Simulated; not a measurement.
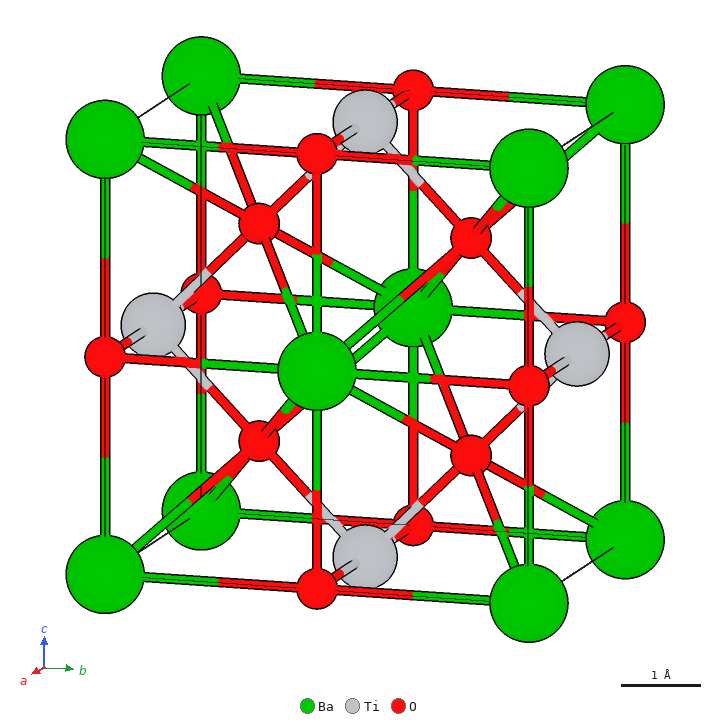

The crystal in a ball-and-stick representation, seen slightly off an axis. The lines enclose the cell (the run's own, in a reduced setting); boundary atoms appear with their images.

```
CELL_PARAMETERS angstrom
0.00000 0.00000 -3.98700
-3.98700 -3.98700 0.00000
-3.98700 3.98700 0.00000
ATOMIC_POSITIONS crystal
Ba 0.00000 0.00000 0.00000
Ba 0.00000 0.50000 0.50000
Ti 0.50000 0.00000 0.50000
Ti 0.50000 0.50000 0.00000
O 0.00000 0.00000 0.50000
O 0.00000 0.50000 0.00000
O 0.50000 0.75000 0.25000
O 0.50000 0.25000 0.75000
O 0.50000 0.75000 0.75000
O 0.50000 0.25000 0.25000
```

Setup: unnamed code, DFT, PAW plane waves, r2SCAN; an energy cutoff of 500 eV, k-points about 0.23 Å⁻¹ apart, Fermi-Dirac smearing of 0.1 eV, no spin polarisation.

What are the atomic charges by Bader's partition?

Ba +1.57 e; Ti +2.32 e; O -1.30 e.

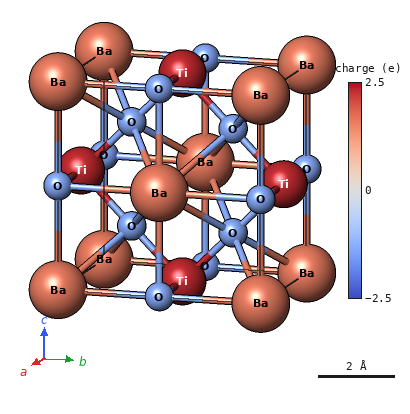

The atoms coloured by those charges.

The geometry is that of a measured structure from the Crystallography Open Database, scaled to 96.4 % of the listed volume, without relaxation. It was the input of a calculation with the program.

The run behind this (10 atoms in its input) took 73 s of wall time on one thread (processor not recorded). The program was a development build.
